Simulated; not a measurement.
System: SnO₂, space group I4_1/amd (No. 141).

The given structure:
```
CELL_PARAMETERS angstrom
-1.99954 1.99954 5.10209
1.99954 -1.99954 5.10209
1.99954 1.99954 -5.10209
ATOMIC_POSITIONS crystal
Sn 0.75000 0.25000 0.50000
Sn 0.00000 0.00000 0.00000
O 0.79637 0.79637 0.00000
O 0.95363 0.45363 0.50000
O 0.20363 0.20363 0.00000
O 0.54637 0.04637 0.50000
```

Displacement pattern for amplitude 1 (x, y, z for each atom, in the order of the cell):
| atom | x | y | z |
| --- | --- | --- | --- |
| Sn1 | 0.11 | −0.02 | 0.00 |
| Sn2 | 0.11 | −0.02 | 0.00 |
| O3 | −1.00 | −0.03 | 0.00 |
| O4 | −1.00 | −0.03 | 0.00 |
| O5 | 0.16 | 0.16 | 0.00 |
| O6 | 0.16 | 0.16 | 0.00 |

Calculation: a normal mode of the cell frozen into a crystal at growing amplitude, by plane-wave density functional theory with PAW datasets, free energies less that of the undisturbed cell, pressure positive in compression; scalar-relativistic. Level: r2SCAN, no spin polarisation.

wave cutoff 500 eV; k mesh 10×10×10; occupations Gaussian; smearing width 0.05 eV; k shift (0, 0, 0) (mesh steps); start relaxed.

Describe the result: the energy change, force along the mode, pressure and gap on the k mesh against mode amplitude. The mode amplitude takes the values −0.300, −0.150, 0.000, 0.075, 0.225 Å.

The energy rises on both sides of the starting structure, which is therefore the lowest of these points. The energy change is 2681.3 meV/cell at mode amplitude −0.300 Å and 1353.7 meV/cell at 0.225 Å; the lowest computed point is at mode amplitude 0.000 Å (0.0 meV/cell), and no other minimum shows. The force along the mode falls from 22.2 eV/Å at mode amplitude −0.300 Å to −13.8 eV/Å at 0.225 Å, and changes sign near 0.00 Å. The pressure goes from 18.8 GPa at mode amplitude −0.300 Å to 10.1 GPa at 0.225 Å, not monotonically, with a low of 0.0 GPa at 0.000 Å. The gap on the k mesh stays open and runs from 2.438 eV at mode amplitude −0.300 Å to 2.399 eV at 0.225 Å, with its least value, 2.335 eV, at 0.000 Å.

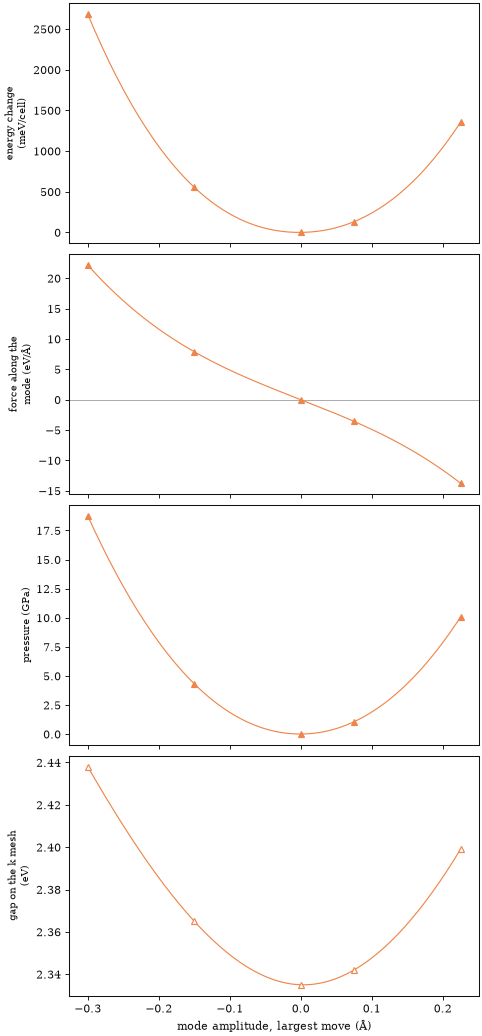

Time and hardware: 5 of the runs behind this (r2SCAN single point; inputs of 6 atoms) needed 15 to 42 s of wall time each (median 29 s), on 2 threads of Arm Neoverse V2 or Intel Xeon 6975P-C (Granite Rapids). Launch command: `dft run input.yaml --threads 2 --pin off --max-ram 5120MiB --backend cpu --events-out ev --progress --plain --runs-dir out`. The hosts were shared, so the times are rough. The program was a development build.
